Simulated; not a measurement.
Ti$_{5}$Al$_{11}$

Input file:

```
crystal:
  lattice:
    - [3.895483726, 0.0, 0.0]
    - [0.0, 3.895483726, 0.0]
    - [0.0, 0.0, 16.381594498]
  atoms:
    - { symbol: Ti, position: [0.5, 0.5, 0.3762067089] }
    - { symbol: Ti, position: [0.0, 0.0, 0.879843291] }
    - { symbol: Ti, position: [0.0, 0.0, 0.1197856661] }
    - { symbol: Ti, position: [0.5, 0.5, 0.6164854254] }
    - { symbol: Ti, position: [0.5, 0.5, 0.1336437486] }
    - { symbol: Al, position: [0.5, 0.0, 0.0027819248] }
    - { symbol: Al, position: [0.0, 0.5, 0.4981397968] }
    - { symbol: Al, position: [0.5, 0.0, 0.4981397968] }
    - { symbol: Al, position: [0.0, 0.5, 0.0027819248] }
    - { symbol: Al, position: [0.0, 0.5, 0.2496476909] }
    - { symbol: Al, position: [0.5, 0.0, 0.7493178356] }
    - { symbol: Al, position: [0.5, 0.0, 0.2496476909] }
    - { symbol: Al, position: [0.0, 0.5, 0.7493178356] }
    - { symbol: Al, position: [0.0, 0.0, 0.6242099674] }
    - { symbol: Al, position: [0.0, 0.0, 0.373876178] }
    - { symbol: Al, position: [0.5, 0.5, 0.8761754985] }
basis:
  ecutwfc: 420
kpoints:
  mp_grid: { grid: [10, 10, 4] }
  band_path:
    path:
      - [[0.0, 0.0, 0.0], [0.0, 0.5, 0.0], [0.5, 0.5, 0.0], [0.0, 0.0, 0.0], [0.0, 0.0, 0.5], [0.0, 0.5, 0.5], [0.5, 0.5, 0.5], [0.0, 0.0, 0.5]]
      - [[0.0, 0.5, 0.0], [0.0, 0.5, 0.5]]
      - [[0.5, 0.5, 0.0], [0.5, 0.5, 0.5]]
    npoints: 10
hamiltonian:
  xc: pbesol
scf:
  occupations: { method: gaussian, width: 0.1 }
  n_extra_bands: 40
output:
  forces: true
  stress: true
  eigenvalues: true
  populations: true
  dos: { projected: true, de: 0.02, nscf_kmesh: { grid: [15, 15, 6] } }
  bader: false
  write_density: true
  write_potential: true
  elf: true
  volumetric_format: npy
```

Launched as:

```sh
dft run input.yaml --threads 4 --pin off --max-ram 10240MiB --backend cpu --events-out ev --progress --plain --runs-dir out
```

Below, planes, directions and counts refer to the conventional cell (a = 3.90 Å, b = 3.90 Å, c = 16.38 Å, α = 90.00°, β = 90.00°, γ = 90.00°).

Space group P4mm; a cell that goes back to a database of computed crystals (as listed there, or changed since), not necessarily the ambient phase; computed without spin polarisation.

These are results of an electronic-structure code, DFT PBEsol, scalar-relativistic, plane waves, PAW, not measurements.

Core electrons are frozen (PAW), and the valence fields are smoothed inside the atomic spheres.

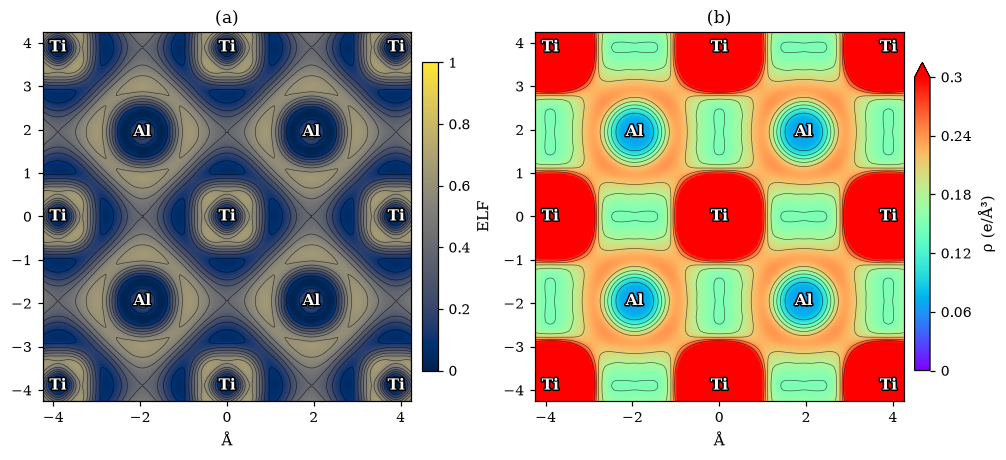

Figure 1. (a) ELF; (b) valence pseudo-density on the (001) plane of the conventional cell.

Q: Read the bonding off the picture.

A: The plane passes through Ti and Al nuclei. Between the atoms the lowest density in this plane is 0.15 e/Å³. The features right at Ti lie inside the PAW spheres, where the map follows smoothed inner orbitals and isn't to be read closely.

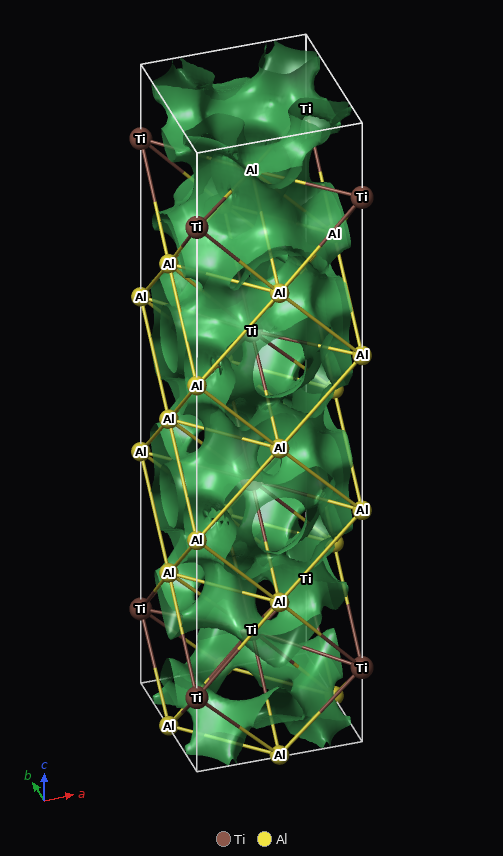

Figure 2. Isosurface of the ELF at 0.6 (green), seen at an oblique angle. Only the valence region is drawn (cores and ρ < 0.01 e/Å³ removed). Sticks mark near contacts.

Q: Describe the localisation domains.

A: The surface consists of sheets that run through the cell in two directions, counted in one cell of 16 atoms. Any copies at cell faces, edges or corners count once.


Ti–Al (2.72 Å): the ELF is about 0.30 at the midpoint. Al–Al (2.75 Å): the ELF peaks at about 0.70 between the atoms.

Q: Does the calculation give a band gap?

A: It is gapless in this calculation (a metal or semimetal).

The PBEsol single point behind this (16 atoms in its input) needed 1.9 min (wall time) on 4 threads of virtual AMD Turin (Zen 5), with a peak memory of 2.3 GiB. The host was shared, so the time is rough. The program was a development build.
